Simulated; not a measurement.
**Single-point calculation, with input and output: Co**

Co (6 atoms in the cell), computed with DFT, PBE, plane waves, PAW, spin-polarised.

The structure derives from a Materials Project entry. Figures and captions count atoms from 1; the log counts them from 0 in places.

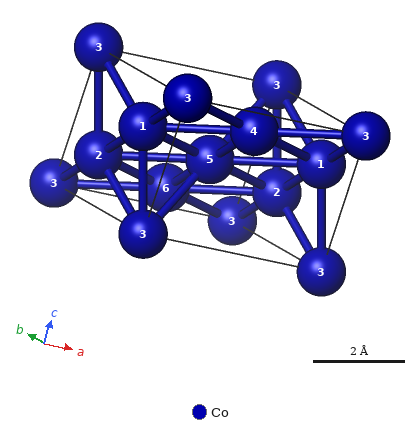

The input geometry (ball-and-stick view of the reduced cell, seen slightly off an axis; atoms are numbered from 1 in the order of the input). Near neighbours in the crystal (not all of them lie inside the picture): Co has 12 Co at 2.49 Å.

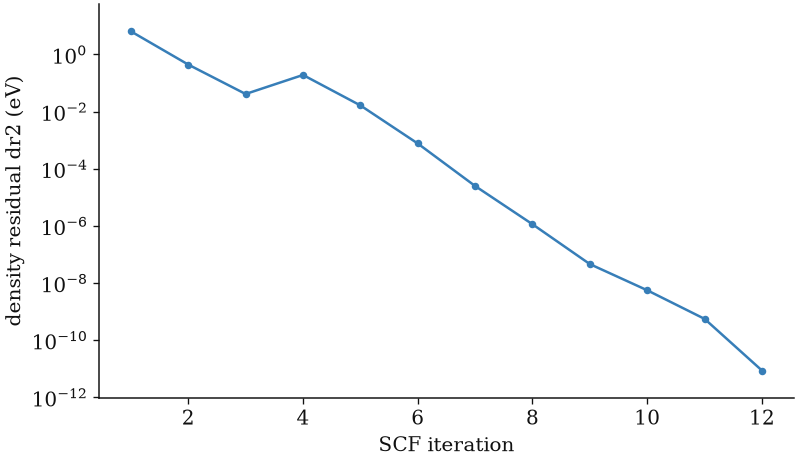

Convergence of the self-consistent field: density residual dr2 against the SCF iteration. The residual comes down, with one marked jump up, by a factor of about 5, at step 4.

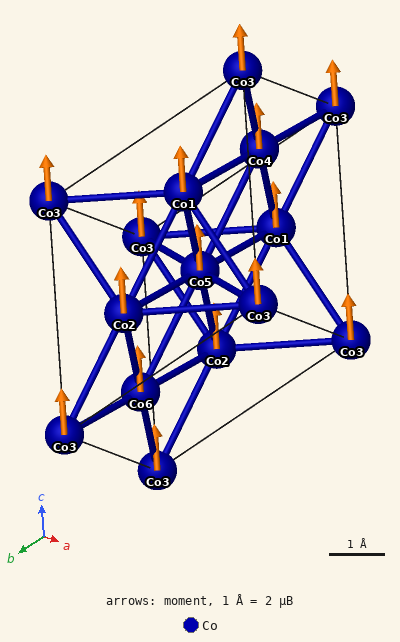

Magnetic moments of the sites as orange arrows (ball-and-stick view of the reduced cell, seen at an oblique angle; atoms are numbered from 1 in the order of the input); small moments hardly show. The run is collinear, so the axis drawn is arbitrary. Site moments: all 6 Co atoms (1.73 μB). They are counted near the atoms and needn't add up to the moment of the cell.

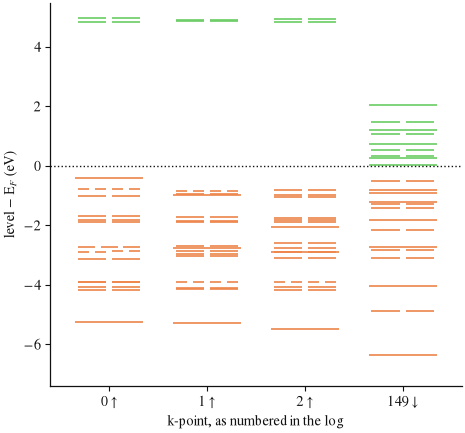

Kohn–Sham levels near the Fermi level (dotted) at the few k-points that the log prints; levels within 0.02 eV of each other stand side by side. The system is metallic on the full mesh.

The input that produced these results follows, with the program's output.

### Input file
```yaml
crystal:
  lattice:
    - [-3.5236197602, -1.7603974386, -1.7603974386]
    - [-1.7618098801, -3.5217122415, 1.7613148029]
    - [-3.5220142339, 1.7587919123, 1.7587919123]
  atoms:
    - { symbol: Co, position: [0.6666666667, 0.6666666667, 0.0], spin: 1.88 }
    - { symbol: Co, position: [0.3333333333, 0.3333333333, 0.0], spin: 1.88 }
    - { symbol: Co, position: [0.0, 0.0, 0.0], spin: 1.88 }
    - { symbol: Co, position: [0.8333333333, 0.3333333333, 0.5], spin: 1.88 }
    - { symbol: Co, position: [0.5, 1.0, 0.5], spin: 1.88 }
    - { symbol: Co, position: [0.1666666667, 0.6666666667, 0.5], spin: 1.88 }
basis:
  ecutwfc: 420
kpoints:
  mp_grid: { grid: [8, 8, 8] }
hamiltonian:
  xc: pbe
scf:
  occupations: { method: gaussian, width: 0.1 }
  convergence: { dr2_threshold: 1.0e-09 }
output:
  forces: true
  eigenvalues: true
  stress: true
magnetization:
  spin_polarized: true
```

Run as:
```bash
dft run input.yaml --threads 1 --pin off --max-ram 2560MiB --backend cpu --events-out ev --progress --plain --runs-dir out
```

### What the program printed
```
Warning: output.stress: scf.convergence.dr2_threshold = 1e-9 eV is looser than the 6e-10 eV advised for a printed stress (1e-10 eV for each atom of the cell: 6). What an SCF threshold leaves in a stress goes as its square root, and in the free energy as the threshold itself, and one threshold admits the most on a small cell: of the crystals measured, under no hybrid functional and no lock of the moments, on runs that ended without the residual-converged pass, on stresses that held no estimate of that error, the worst erred by over 100 MPa in a component at 1e-7 eV an atom and by under 5 at 1e-10. Set scf.convergence.dr2_threshold to 6e-10 eV or tighter. The threshold is an SCF's pass mark: one that does not reach it within its budget of iterations ends unconverged, or closes short of it on a stop that the run arms, and scf.convergence.dr2_threshold's page says what that costs each kind of run
Engine: dft, aarch64-unknown-linux-gnu
Pseudopotentials: kind: paw
Pseudopotential: Co, paw, valence charge 17, recommended cutoff 420 eV (normal), Co.paw
Functional definition: PBE
  parameter kappa = 0.804
  parameter beta = 0.06672455060314922
  exchange = pbe_x(kappa = kappa, mu = beta*pi^2/3)
  correlation = pbe_c(beta = beta)
Crystal: 6 atoms, lattice volume = 65.496 Å³
Basis set: ecut = 420 eV, 1255 PW (Γ), exchange–correlation on 60×60×60 points (8 copies of the dense FFT grid, shifted against one another)
Bands: 68, of which v1, the nominal top of the filled ones, is band 51 counted from 1 (50 counted from 0)
Symmetry: 24 space group operations
Space group: C2/m (ITA 12), of the structure as read, at distance tolerance 4.0e-5 Å
Magnetic group: BNS 12.58 (UNI 65), of the structure as read, at distance tolerance 4.0e-5 Å
k-points: 150 of 512
Non-local potential: Co, projectors of the file, l = 0: 3, l = 1: 2, l = 2: 3, l = 3: 1
PAW form: soft (Blöchl's): semilocal exchange-correlation on the pseudo side does not see the compensation charge
PAW one-centre angular grid: Co, 590 points (default); XC on 64 Gauss nodes
Initial density: superposition of atomic densities (chi_scale 0.1, normalization cell)
Starting moments: Σ|m| = 11.28 μB on 6 of 6 sites
Initial wavefunctions: pseudopotential atomic-orbital guess
Functional: x = pbe(κ = 0.804, μ = 0.2195149727645171), c = pbe(β = 0.06672455060314922)
SCF iter   1: F=—  HF=-30754.832682 eV  |F-HF|=—  |Δ(HF+E_count)|=         —  Δρ=9.38e-2 (↑3.77e-2 ↓9.38e-2)  dr2=6.46e0  dr2_m=5.19e-1  M=10.563 μB ∫|m|=10.929 μB  β_m=0.30  ethr=3.10e-3  ⟨swp⟩=5.1  Hψ=63379  notcnv=0  defer=468
Mixer restart at iter 1: flushing history
preconditioner: auto → Kerker (q_TF=auto, 2.937 Å⁻¹)  [metal: Δε(μ)=0.001 eV  Ē_g=8.357 eV  σ=0.100 eV  W_gap=0.00  n_scr=20 (ndim 8)  ℏωp=33.7 eV  f_vac=0.000  D(μ)=7.01/eV (n_scr^D=80)]
spin=Collinear: Kerker preconditioning applied to the charge; magnetization (m = ρ↑ − ρ↓) channel mixes plain (no charge-response kernel on spin).
SCF iter   2: F=—  HF=-30752.905104 eV  |F-HF|=—  |Δ(HF+E_count)|=    1.93e0  Δρ=4.00e-2 (↑1.60e-2 ↓4.00e-2)  dr2=4.43e-1  dr2_m=4.23e-1  M=10.585 μB ∫|m|=11.078 μB  β_m=0.37  ethr=3.10e-3  ⟨swp⟩=2.2  Hψ=32223  notcnv=0  defer=2084
SCF iter   3: F=—  HF=-30754.734542 eV  |F-HF|=—  |Δ(HF+E_count)|=    1.83e0  Δρ=1.92e-2 (↑1.92e-2 ↓1.07e-2)  dr2=4.14e-2  dr2_m=1.12e-1  M=10.385 μB ∫|m|=11.022 μB  β_m=0.55  ethr=4.34e-4  ⟨swp⟩=2.1  Hψ=25604  notcnv=0  defer=2087
SCF iter   4: F=—  HF=-30756.388831 eV  |F-HF|=—  |Δ(HF+E_count)|=    1.65e0  Δρ=1.39e-2 (↑1.39e-2 ↓1.01e-2)  dr2=1.92e-1  dr2_m=7.82e-3  M=10.115 μB ∫|m|=10.897 μB  β_m=0.78  ethr=4.06e-5  ⟨swp⟩=2.0  Hψ=39382  notcnv=0  defer=2100
SCF iter   5: F=—  HF=-30756.822273 eV  |F-HF|=—  |Δ(HF+E_count)|=   4.33e-1  Δρ=4.39e-3 (↑4.39e-3 ↓1.63e-3)  dr2=1.65e-2  dr2_m=1.66e-3  M=9.973 μB ∫|m|=10.833 μB  β_m=0.89  ethr=4.06e-5  ⟨swp⟩=2.0  Hψ=39800  notcnv=0  defer=2089
SCF iter   6: F=—  HF=-30756.838010 eV  |F-HF|=—  |Δ(HF+E_count)|=   1.57e-2  Δρ=9.06e-4 (↑8.26e-4 ↓9.06e-4)  dr2=7.66e-4  dr2_m=5.88e-6  M=9.941 μB ∫|m|=10.833 μB  β_m=0.90  ethr=1.61e-5  ⟨swp⟩=2.3  Hψ=34717  notcnv=0  defer=2087
SCF iter   7: F=—  HF=-30756.838636 eV  |F-HF|=—  |Δ(HF+E_count)|=   6.25e-4  Δρ=2.54e-4 (↑2.54e-4 ↓1.23e-4)  dr2=2.49e-5  dr2_m=8.86e-6  M=9.946 μB ∫|m|=10.837 μB  β_m=0.95  ethr=7.51e-7  ⟨swp⟩=2.0  Hψ=30362  notcnv=0  defer=2087
SCF iter   8: F=—  HF=-30756.838638 eV  |F-HF|=—  |Δ(HF+E_count)|=   2.06e-6  Δρ=5.70e-5 (↑2.82e-5 ↓5.70e-5)  dr2=1.14e-6  dr2_m=6.52e-7  M=9.946 μB ∫|m|=10.838 μB  β_m=0.97  ethr=2.44e-8  ⟨swp⟩=2.0  Hψ=35234  notcnv=0  defer=2087
SCF iter   9: F=—  HF=-30756.838638 eV  |F-HF|=—  |Δ(HF+E_count)|=   1.08e-7  Δρ=6.76e-6 (↑5.36e-6 ↓6.76e-6)  dr2=4.59e-8  dr2_m=2.95e-9  M=9.946 μB ∫|m|=10.837 μB  β_m=0.99  ethr=1.12e-9  ⟨swp⟩=1.2  Hψ=20541  notcnv=0  defer=2087
SCF iter  10: F=—  HF=-30756.838638 eV  |F-HF|=—  |Δ(HF+E_count)|=   1.36e-8  Δρ=2.72e-6 (↑1.46e-6 ↓2.72e-6)  dr2=5.57e-9  dr2_m=3.62e-10  M=9.946 μB ∫|m|=10.837 μB  β_m=0.99  ethr=4.50e-11  ⟨swp⟩=2.0  Hψ=25256  notcnv=0  defer=2087
SCF iter  11: F=—  HF=-30756.838638 eV  |F-HF|=—  |Δ(HF+E_count)|=  6.48e-10  Δρ=6.57e-7 (↑6.57e-7 ↓5.83e-7)  dr2=5.55e-10  dr2_m=8.21e-12  M=9.946 μB ∫|m|=10.837 μB  β_m=0.93  ethr=5.47e-12  ⟨swp⟩=2.1  Hψ=28699  notcnv=0  defer=2087
SCF iter  12: F=-30756.838638 eV  HF=-30756.838638 eV  |F-HF|=3.64e-12  |Δ(HF+E_count)|=  1.13e-10  Δρ=1.73e-7 (↑5.51e-8 ↓1.73e-7)  dr2=8.64e-12  dr2_m=3.10e-12  M=9.946 μB ∫|m|=10.837 μB  ethr=1.00e-12  ⟨swp⟩=6.7  Hψ=85975  notcnv=0
SCF 1 converged in 12 iterations: F = -30756.838638 eV  dr2 = 8.64e-12
  greatest PAW one-centre occupation: 1.001 electrons in one spin orbital (limit 2), on the Co atom at site 5 (counted from 0), in its partial waves of l = 1
SCF converged after 12 iterations
Magnetization: 9.9456 μB (55.9728 up, 46.0272 down)
Absolute magnetization: 10.8400 μB (∫|ρ↑−ρ↓|, with the PAW one-centre terms)
Spin contamination: 0.1579 ħ² per cell (⟨S²⟩ above its minimum at these occupations)
Per-site moments (μB) at R_I (Å): [(1.725912872383204, 1.026482648311397), (1.7259128723832042, 1.0264826483113967), (1.7259128723832042, 1.026482648311397), (1.725912872383204, 1.0264826483113967), (1.7259128723832042, 1.026482648311397), (1.7259128723832045, 1.026482648311397)]
Free energy (F): -30756.838638 eV
Harris-Foulkes:  -30756.838638 eV  (|F-HF|=3.64e-12)
Internal energy: -30756.804404 eV  (E = F + TS)
E sigma→0 (E₀):  -30756.821521 eV
Entropy (-TS):   -0.034234 eV (-5.706 meV/atom)
Fermi energy:    18.669594 eV
--- Per-component energies (eV) ---
  E_band       = -1477.361395
  E_kinetic    = 2720.310732
  E_local      = -17043.492436  (includes V_loc(G=0)·N_el)
  E_nonlocal   = 2724.681709
  E_hartree    = 7141.046828
  E_xc         = -953.720547
  E_vxc        = -1230.688865  (∫ρ·V_xc dr)
  E_paw        = -9090.554005  (= ΣΔE_a)
  E_vpaw       = -2930.267212  (= ΣTr[D̂ρ^β])
  E_aug_tail   = 0.000644  (compensation charges beyond the density's cutoff)
  E_ewald      = -16255.077328
  E_smearing   = -0.034234  (= −TS)
  E_closure    = -0.000000  (closes the sum)
  Σ components = -30756.838638   (vs F -30756.838638, Δ=0.00e0)
--- Forces (eV/Å), atoms counted from 1 ---
  atom   1  Co     0.00000000     0.00000000     0.00000000
  atom   2  Co    -0.00000000    -0.00000000    -0.00000000
  atom   3  Co     0.00000000     0.00000000    -0.00000000
  atom   4  Co     0.00000000     0.00000000     0.00000000
  atom   5  Co    -0.00000000    -0.00000000    -0.00000000
  atom   6  Co     0.00000000    -0.00000000     0.00000000
  max |Σ_I F_I| component: 2.78e-27 eV/Å
--- Stress (GPa, compression-positive) ---
        0.010128      -0.000112      -0.000112
       -0.000112      -0.006878      -0.002325
       -0.000112      -0.002325      -0.006878
  P = ⅓ Tr σ = -0.0012 GPa (-0.012 kbar)
--- Band table (eV; the first three rows and the last of 300) ---
  k-point 0 ↑: bands = ["-77.5316", "-77.4781", "-77.4654", "-77.4654", "-77.4652", "-77.4652", "-40.9173", "-40.8471", "-40.8471", "-40.8171", "-40.8171", "-40.8138", "-40.8138", "-40.7709", "-40.7709", "-40.6923", "-40.6923", "-40.6788", "-40.6788", "-40.6495", "-40.6477", "-40.6051", "-40.6032", "-40.6019", "9.5559", "13.4102", "14.4912", "14.4912", "14.6054", "14.6054", "14.7443", "14.7443", "14.7687", "14.7687", "15.5347", "15.5347", "15.7803", "15.7803", "15.7857", "15.7869", "15.9249", "15.9252", "15.9315", "16.7611", "16.7611", "16.8469", "16.8469", "16.9607", "16.9625", "17.6344", "17.6344", "17.8676", "17.8690", "17.8690", "17.8732", "18.2697", "23.4832", "23.4832", "23.6300", "23.6300", "24.6819", "25.4363", "25.4363", "26.2397", "26.2397", "29.3463", "29.3463", "32.0923"]
  k-point 1 ↑: bands = ["-77.5296", "-77.4802", "-77.4654", "-77.4654", "-77.4652", "-77.4652", "-40.9055", "-40.8420", "-40.8420", "-40.8347", "-40.8347", "-40.7928", "-40.7928", "-40.7802", "-40.7802", "-40.6880", "-40.6880", "-40.6822", "-40.6822", "-40.6478", "-40.6460", "-40.6143", "-40.6068", "-40.6046", "9.7111", "13.3680", "14.5252", "14.5252", "14.5675", "14.5675", "14.7488", "14.7488", "14.7563", "14.7563", "15.6170", "15.6170", "15.7084", "15.7084", "15.8135", "15.8148", "15.8871", "15.9630", "15.9632", "16.7814", "16.7814", "16.8133", "16.8133", "16.9447", "16.9463", "17.6820", "17.7135", "17.7135", "17.8022", "17.8042", "17.8042", "17.8076", "23.5217", "23.5217", "23.5768", "23.5768", "25.5797", "25.6586", "25.6586", "25.9513", "25.9513", "29.9407", "29.9407", "30.8074"]
  k-point 2 ↑: bands = ["-77.5239", "-77.4860", "-77.4653", "-77.4653", "-77.4653", "-77.4653", "-40.8717", "-40.8463", "-40.8463", "-40.8275", "-40.8275", "-40.8009", "-40.8009", "-40.7741", "-40.7741", "-40.6894", "-40.6894", "-40.6818", "-40.6818", "-40.6489", "-40.6430", "-40.6411", "-40.6116", "-40.6095", "10.1661", "13.1678", "14.5045", "14.5045", "14.5904", "14.5904", "14.7450", "14.7450", "14.7629", "14.7629", "15.5724", "15.5724", "15.7501", "15.7501", "15.7732", "15.8910", "15.8923", "16.0540", "16.0540", "16.6049", "16.7704", "16.7704", "16.8299", "16.8299", "16.9191", "16.9200", "17.6218", "17.6265", "17.6748", "17.6748", "17.8348", "17.8348", "23.4991", "23.4991", "23.6022", "23.6022", "25.5332", "25.5332", "26.1078", "26.1078", "27.6543", "29.6390", "29.6390", "31.2904"]
  k-point 149 ↓: bands = ["-75.3978", "-75.3823", "-75.3823", "-75.3704", "-75.3578", "-75.3578", "-38.8086", "-38.7938", "-38.7938", "-38.7839", "-38.7839", "-38.7481", "-38.7481", "-38.7353", "-38.6533", "-38.6427", "-38.6427", "-38.6272", "-38.6263", "-38.6263", "-38.5888", "-38.5888", "-38.5818", "-38.5632", "12.3122", "13.7850", "13.7850", "14.6323", "15.5711", "15.5711", "15.8414", "15.8414", "15.9473", "16.4960", "16.4960", "16.8571", "17.2500", "17.2500", "17.3720", "17.3720", "17.4413", "17.7465", "17.8441", "18.1611", "18.1611", "18.6767", "18.9265", "18.9913", "18.9913", "19.2076", "19.2076", "19.3852", "19.7163", "19.7163", "19.8674", "20.1451", "20.1451", "20.6949", "25.6273", "25.6273", "26.2306", "26.2306", "29.7354", "29.7354", "30.2849", "30.7679", "30.7680", "32.7050"]
```

### Results in brief

| quantity | value |
| --- | --- |
| outcome | converged |
| space group (tolerance 0.01 Å) | Fm-3m (225) |
| electrons treated | 102 |
| free energy | −30756.8386 eV |
| Fermi energy | 18.670 eV |
| gap on the k-point mesh | none (metallic) |
| net moment of the cell | 9.95 μB |
| integrated absolute moment | 10.84 μB |
| pressure | 0.00 GPa |
| largest force (length of the vector) | under 0.001 eV/Å |
| hardware | 1 thread of Arm Neoverse V2, 112 GiB of memory available, shared host |
| wall time | 2 min |
| peak memory | 1.1 GiB |

Settings noted for this run: scf.convergence.dr2_threshold set to 1e-09. Warnings of the run: the SCF threshold is looser than advised for the printed stress.
